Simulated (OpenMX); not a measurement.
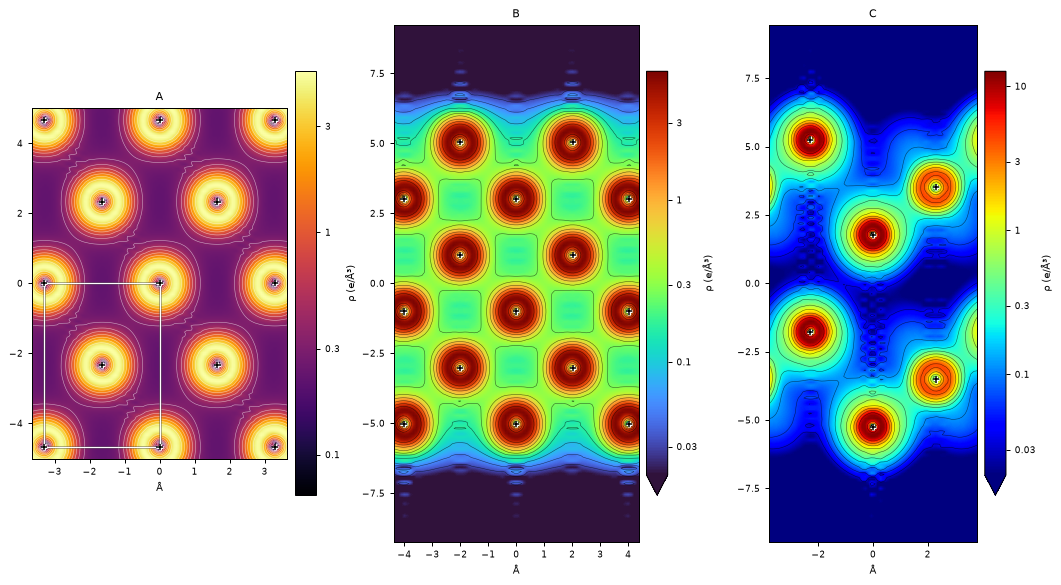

The valence charge density (pseudo) of 3 systems, each on a plane through atoms (crosses mark nuclei in the plane).

These are results of Kohn-Sham DFT of a periodic cell, PBE, OpenMX 2013 PBE set (OpenMX), not measurements.

System 1: Mo (slab), the (110) plane of the calculation cell, a cut from vacuum to vacuum. Not relaxed (largest force component 0.3 eV/Å).

```xyz
6
Lattice="2.8496 0.0000 0.0000 0.0000 2.8496 0.0000 0.0000 0.0000 25.0750" Properties=species:S:1:pos:R:3 pbc="T T T"
Mo    1.4248    1.4248    7.4999
Mo    0.0000    0.0000    9.5150
Mo    1.4248    1.4248   11.5300
Mo    0.0000    0.0000   13.5450
Mo    1.4248    1.4248   15.5600
Mo    0.0000    0.0000   17.5751
```

System 2: HfTe$_{2}$ (slab), the (110) plane of the calculation cell, a cut from vacuum to vacuum. Not relaxed (largest force component 0.3 eV/Å).

System 3: Ta, the (11̄0) plane of the conventional cell. Space group Im-3m; computed pressure about 5 GPa in this cell.

```
Ta
1.0
     3.30256    0.00000    0.00000
     0.00000    3.30256    0.00000
     0.00000    0.00000    3.30256
Ta
2
Cartesian
  0.0000 0.0000 0.0000
  1.6513 1.6513 1.6513
```

**Which map belongs to which system?**

Panel A is system 3, Ta: the plane holds Ta. Ta–Ta (2.86 Å): ρ at the midpoint is about 0.3 e/Å³. Panel B is system 1, Mo: the plane holds Mo. Mo–Mo (2.85 Å): ρ is about 0.32 e/Å³ halfway. Panel C is system 2, HfTe$_{2}$: the plane holds Te and Hf. Hf–Te (2.89 Å): the density is about 0.34 e/Å³ at the midpoint.

Wall times: PBE band structure, 48 s; PBE single point (2 runs, 6 atoms), 4.8 to 5.4 min each. They ran on one thread of Arm Neoverse V1 or Arm Neoverse V2. Launch command of the longest: `openmx HfTe2.dat -nt 1 > HfTe2.std`. This isn't a like-for-like benchmark. The hosts were shared with other jobs, which can slow a run.
